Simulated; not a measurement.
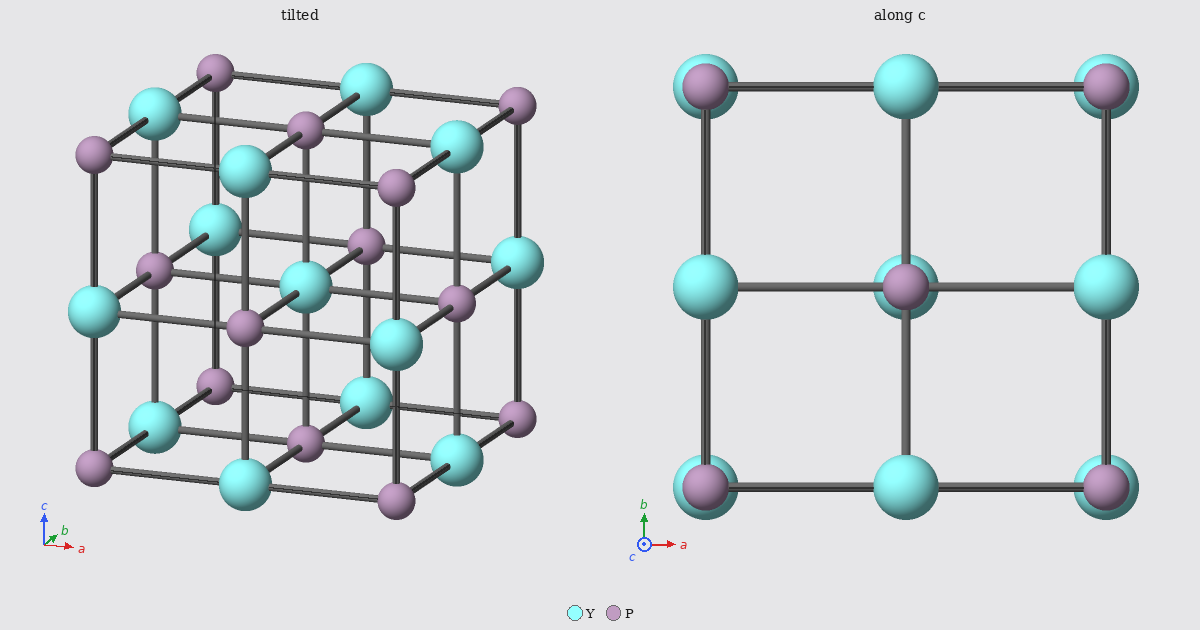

An orthographic ball-and-stick view of the structure, slightly off an axis and along the c axis. The conventional unit cell is outlined; an atom on or near a face, edge or corner is repeated at each equivalent position. Cell: a = 5.67 Å, b = 5.67 Å, c = 5.67 Å, α = 90.00°, β = 90.00°, γ = 90.00°.

It goes back to a structure as deposited in the Crystallography Open Database. Earlier steps of the study may have refined or changed the cell and positions. A calculation with the program used it as input.

What can be read from this drawing?

It has the composition YP. Space group Fm-3m (No. 225), lattice face-centred cubic. Its structure type: rock salt (NaCl type). Cell content: 4 Y, 4 P, that is 4 formula units. Each Y has six P in an octahedral arrangement at about 2.8 Å. P is linked to six Y in an octahedral arrangement at about 2.8 Å. The bonds build a three-dimensional framework.

Calculation details: DFT PBE, scalar-relativistic, plane waves, PAW; wavefunction cutoff 420 eV, k-points about 0.14 Å⁻¹ apart, Gaussian smearing of 0.1 eV, no spin polarisation.

How large a gap does the method give, if there is one?

A metal: bands cross the Fermi level.

State the Bader charges by element.

Y +1.76 e; P -1.76 e.

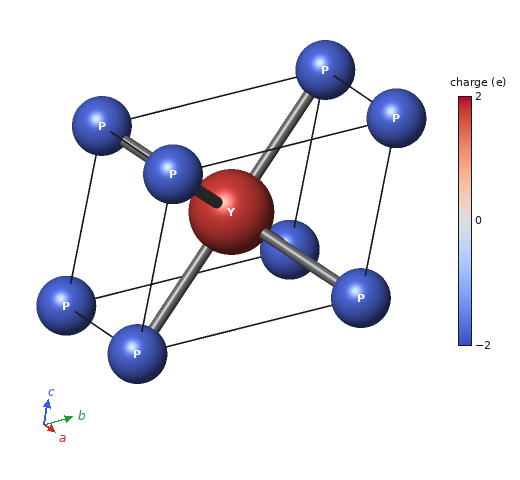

The atoms coloured by those charges. The run's cell of 2 atoms is drawn, so axes and origin can differ from the first picture.

Is the structure in equilibrium?

Yes. All forces vanish to within 0.01 eV/Å. The pressure is 0.0 GPa, close to zero.

Cost: the PBE single point behind this (2 atoms in its input) took 16 s (wall time) on one thread of Arm Neoverse V2. The command was `dft run input.yaml --threads 1 --pin off --max-ram 2560MiB --backend cpu --events-out ev --progress --plain --runs-dir out`. The host was shared with other jobs. The program was a development build.
